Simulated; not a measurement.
# Single-point calculation, with input and output: La₂NiO₄ (part 3 of 3)

Continued. System: La₂NiO₄ (I4/mmm, 21 atoms in the cell). Method: DFT PBE+U, scalar-relativistic, plane waves, PAW, Ueff = 3 eV on Ni d, spin-polarised; cutoff 420 eV, 5×5×5 k-mesh, Gaussian smearing of 0.05 eV, collinear spins. The structure derives from an entry of the Crystallography Open Database. It belongs to a series of runs on one base structure; here: the perfect crystal in a cell of 21 atoms.

Geometry of the input (Å; fractional positions):
```
-3.9280  -3.9280  0.0000
-1.9640  -1.9640  6.2606
-7.8561  3.9280  0.0000
La 0.3030  0.7273  0.6667
La 0.9697  0.7273  0.3333
La 0.6363  0.7273  0.0000
La 0.0303  0.2727  0.6667
La 0.6970  0.2727  0.3333
La 0.3637  0.2727  1.0000
Ni 0.6667  0.0000  0.6667
Ni 0.3333  0.0000  0.3333
Ni 0.0000  0.0000  0.0000
O  1.0000  0.0000  0.5000
O  0.6667  0.0000  0.1667
O  0.3333  0.0000  0.8333
O  0.8333  0.0000  0.8333
O  0.5000  0.0000  0.5000
O  0.1667  0.0000  0.1667
O  0.4876  0.3581  0.6667
O  0.1543  0.3581  0.3333
O  0.8210  0.3581  0.0000
O  0.8457  0.6419  0.6667
O  0.5124  0.6419  0.3333
O  0.1790  0.6419  1.0000
```

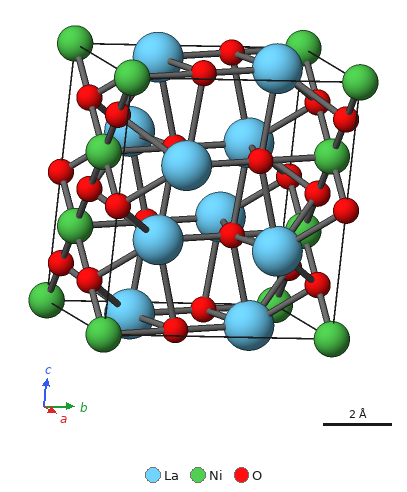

*The input geometry (ball-and-stick view of the cell of the calculation, seen slightly off an axis). An atom can appear more than once, as a periodic image.*

**File populations.tsv**
```
# site	symbol	l	j	q_up	q_dn
# orbitals = lowdin
# n_electrons = 192.000000
# spilling = 0.003293
# projection_atom_La: [Kr 4d10] 4f0 5s2 5p6 5d1 6s2
# projection_atom_Ni: [Ne] 3s2 3p6 3d8 4s2
# projection_atom_O: [He] 2s2 2p4
0	La	0_5S	-	0.959510	0.959221
0	La	0_6S	-	0.176015	0.177289
0	La	1_5P	-	2.969330	2.968100
0	La	2_5D	-	0.806981	0.810065
0	La	3_4F	-	0.146056	0.144030
1	La	0_5S	-	0.959510	0.959221
1	La	0_6S	-	0.176015	0.177289
1	La	1_5P	-	2.969330	2.968100
1	La	2_5D	-	0.806981	0.810065
1	La	3_4F	-	0.146056	0.144030
2	La	0_5S	-	0.959510	0.959221
2	La	0_6S	-	0.176015	0.177289
2	La	1_5P	-	2.969330	2.968100
2	La	2_5D	-	0.806981	0.810065
2	La	3_4F	-	0.146056	0.144030
3	La	0_5S	-	0.959510	0.959221
3	La	0_6S	-	0.176015	0.177289
3	La	1_5P	-	2.969330	2.968100
3	La	2_5D	-	0.806981	0.810065
3	La	3_4F	-	0.146056	0.144030
4	La	0_5S	-	0.959510	0.959221
4	La	0_6S	-	0.176015	0.177289
4	La	1_5P	-	2.969330	2.968100
4	La	2_5D	-	0.806981	0.810065
4	La	3_4F	-	0.146056	0.144030
5	La	0_5S	-	0.959510	0.959221
5	La	0_6S	-	0.176015	0.177289
5	La	1_5P	-	2.969330	2.968100
5	La	2_5D	-	0.806981	0.810065
5	La	3_4F	-	0.146056	0.144030
6	Ni	0_3S	-	0.995280	0.995380
6	Ni	0_4S	-	0.223001	0.208865
6	Ni	1_3P	-	2.997716	2.997267
6	Ni	2_3D	-	4.962048	3.377849
7	Ni	0_3S	-	0.995280	0.995380
7	Ni	0_4S	-	0.223001	0.208865
7	Ni	1_3P	-	2.997716	2.997267
7	Ni	2_3D	-	4.962048	3.377849
8	Ni	0_3S	-	0.995280	0.995380
8	Ni	0_4S	-	0.223001	0.208865
8	Ni	1_3P	-	2.997716	2.997267
8	Ni	2_3D	-	4.962048	3.377849
9	O	0_2S	-	0.878640	0.859912
9	O	1_2P	-	2.553337	2.442461
10	O	0_2S	-	0.878640	0.859912
10	O	1_2P	-	2.553337	2.442461
11	O	0_2S	-	0.878640	0.859912
11	O	1_2P	-	2.553337	2.442461
12	O	0_2S	-	0.878640	0.859912
12	O	1_2P	-	2.553337	2.442461
13	O	0_2S	-	0.878640	0.859912
13	O	1_2P	-	2.553337	2.442461
14	O	0_2S	-	0.878640	0.859912
14	O	1_2P	-	2.553337	2.442461
15	O	0_2S	-	0.880832	0.873835
15	O	1_2P	-	2.485822	2.424500
16	O	0_2S	-	0.880832	0.873835
16	O	1_2P	-	2.485822	2.424500
17	O	0_2S	-	0.880832	0.873835
17	O	1_2P	-	2.485822	2.424500
18	O	0_2S	-	0.880832	0.873835
18	O	1_2P	-	2.485822	2.424500
19	O	0_2S	-	0.880832	0.873835
19	O	1_2P	-	2.485822	2.424500
20	O	0_2S	-	0.880832	0.873835
20	O	1_2P	-	2.485822	2.424500
```

**Results in brief**

```csv
quantity,value
outcome,converged
space group (tolerance 0.01 Å),I4/mmm (139)
electrons treated,192
free energy,−61850.8122 eV
Fermi energy,13.649 eV
gap on the k-point mesh,0.05 eV
net moment of the cell,5.99 μB
integrated absolute moment,6.15 μB
pressure,0.00 GPa
largest force (length of the vector),0.002 eV/Å
hardware,"8 threads of Arm Neoverse V2, 24 GiB of memory available, shared host"
wall time,46 s (CPU time 5.9 min)
peak memory,3.2 GiB
```

The electronic state found may not be the lowest one.
